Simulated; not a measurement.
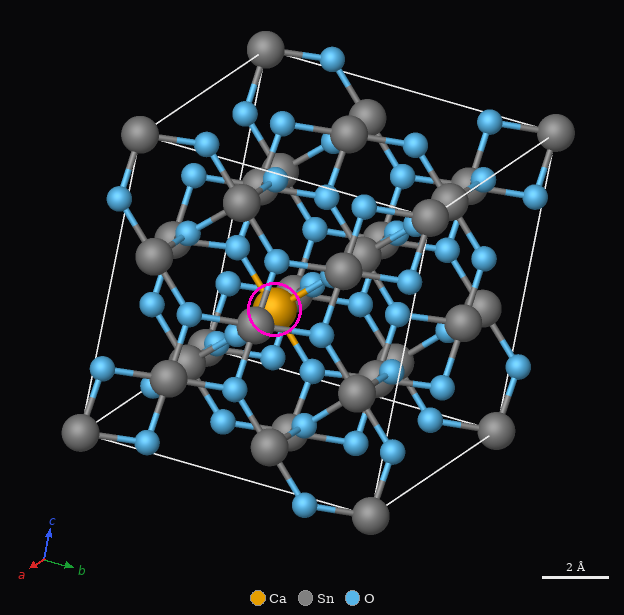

An orthographic ball-and-stick view of the structure, slightly off an axis. Thin lines show the simulation cell, with boundary atoms drawn in all their periodic places.

The composition is CaSn15O32.

Question: What is the coordination of Sn?

Answer: Each Sn has six O in a distorted octahedral arrangement at about 2.0 to 2.1 Å.

Question: What is the environment of the ringed atom?

Answer: It is the only calcium atom in the cell, bonded to six O in a distorted octahedral arrangement at about 2.2 Å.

Question: Is the bonded network molecular, chain-like, layered or three-dimensional?

Answer: The bonds build a three-dimensional framework.

The initial geometry was a structure listed in the Materials Project, repeated into a supercell with a point defect put in. The atoms were relaxed in a fixed cell with the program, DFT PBE, scalar-relativistic, plane waves, PAW.

The PBE relaxation behind this (48 atoms in its input) took 2.8 min of wall time on 4 threads of AMD EPYC 7R43 (Zen 3), with a peak memory of 2.3 GiB. The host was shared with other jobs. The program was a development build.
